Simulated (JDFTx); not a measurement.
# Energy of Mo2C along an even scaling of the cell

System: Mo2C (P-3m1, 3 atoms in the cell).
Method: Kohn-Sham DFT of a periodic cell, PBE, PseudoDojo-SR-PBE-0.5-standard, no spin polarisation (JDFTx 1.7.0 (patched build)).

The 7 runs differ only in the geometry, by an even scaling of the cell at fixed fractional positions. The structure derives from a Materials Project entry.

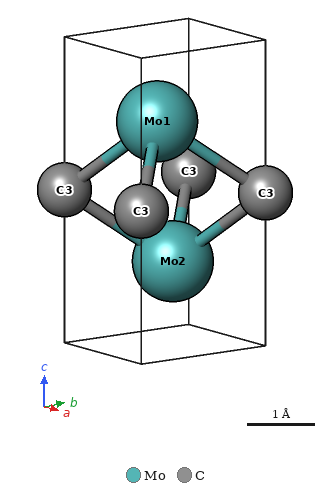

Figure 1. The structure of run 4 (ball-and-stick view of the cell of the calculation, seen slightly off an axis; atoms are numbered from 1 in the order of the input). An atom can appear more than once, as a periodic image.

**Input of run 4**
```
lattice \
    5.7750969593    -2.8875484796     0.0000000000 \
    0.0000000000     5.0013806760     0.0000000000 \
    0.0000000000     0.0000000000     8.7663579505
coords-type Lattice
ion Mo     0.6666666667     0.3333333333     0.7502315700 1
ion Mo     0.3333333333     0.6666666667     0.2497684300 1
ion C      0.0000000000     0.0000000000     0.5000000000 1

ion-species pseudo/Mo.upf
ion-species pseudo/C.upf
elec-cutoff 41 328
elec-ex-corr gga-PBE
kpoint-folding 10 10 6
elec-smearing Fermi 0.0018374661
elec-n-bands 23
electronic-SCF nIterations 100 energyDiffThreshold 1e-09
electronic-minimize nIterations 30 energyDiffThreshold 1e-7
forces-output-coords Cartesian

dump-name run.$VAR
dump End Ecomponents EigStats BandEigs Kpoints Forces Stress
```

Command:
```bash
jdftx -c 1 -i Mo2C.in -o Mo2C.out
```

Run 2 differs from it as follows:
```diff
-    5.7750969593    -2.8875484796     0.0000000000 \
-    0.0000000000     5.0013806760     0.0000000000 \
-    0.0000000000     0.0000000000     8.7663579505
+    5.6970455405    -2.8485227703     0.0000000000 \
+    0.0000000000     4.9337861646     0.0000000000 \
+    0.0000000000     0.0000000000     8.6478791301
```

**Results, with one run withheld**

| run | volume per atom (Å³) | free energy per atom, from the lowest run given (meV) | pressure (GPa) |
| --- | --- | --- | --- |
| 1 | 11.757 | 59.28 | 24.04 |
| 2 | 12.007 | ? | ? |
| 3 | 12.257 | 8.66 | 8.80 |
| 4 | 12.507 | 0.00 | 2.31 |
| 5 | 12.757 | 0.96 | −3.54 |
| 6 | 13.007 | 10.57 | −8.79 |
| 7 | 13.257 | 27.97 | −13.51 |

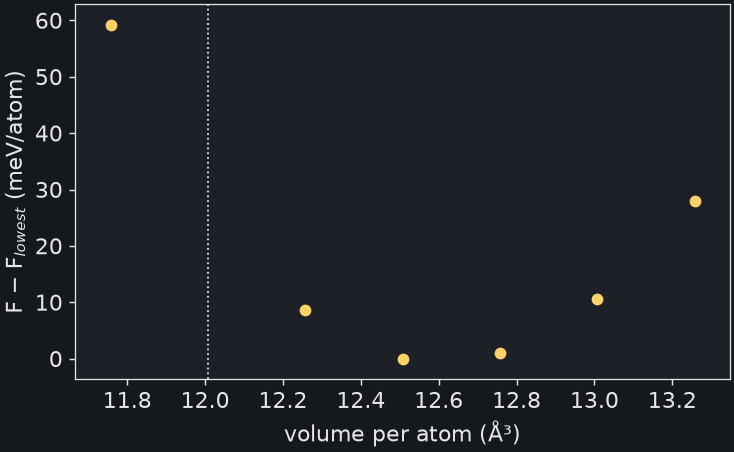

Figure 2. Free energy per atom of the runs given; the dotted line marks run 2.

Estimate the energy of run 2 from the others.

A cubic polynomial in V^(−2/3) (the Birch–Murnaghan form), fitted to the 6 runs given, misses them by under 0.01 meV per atom. With x = V^(−2/3) − 0.18493 Å⁻², it reads F = −0.64652 + 458.88 x + 7.741e+05 x² + 7.0572e+05 x³ (meV per atom). At run 2 it gives 28.02 meV per atom, and the run itself gives 28.02. The slope of the fit gives a pressure −dF/dV of 16.08 GPa there, and the run prints 16.02 GPa. The two needn't agree exactly: the fit is approximate, and the printed stress carries an error of its own. The fit has its minimum at 12.605 Å³ per atom, where V d²F/dV² gives 298 GPa. Cell shape and fractional positions are held, so this is the stiffness under even scaling; the relaxed bulk modulus wasn't computed.

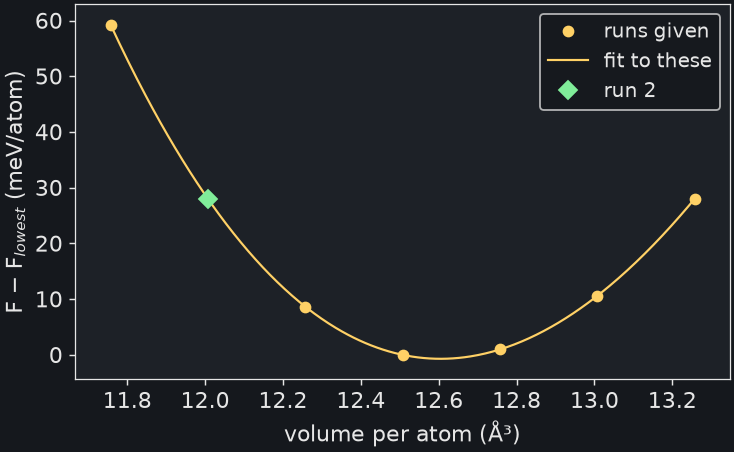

Figure 3. The fit and the withheld run.

**Some lines of the output (run 2)**
```
[...]
elec-smearing Fermi 0.00183747
unit cell volume = 243.075
     Etot =     -142.6716425116587175
        F =     -142.6722080104495376
	HOMO-LUMO gap: +0.001621
	Optical gap  : +0.011589 at state 6 ( [ +0.000000 +0.100000 +0.333333 ] spin 0 )
```

Run times: 7 timed runs behind this (PBE equation of state; inputs of 3 atoms) needed 6.6 to 6.9 min of wall time each (median 6.7 min), on one thread of Arm Neoverse N1. The hosts were shared with other jobs, which can slow a run.
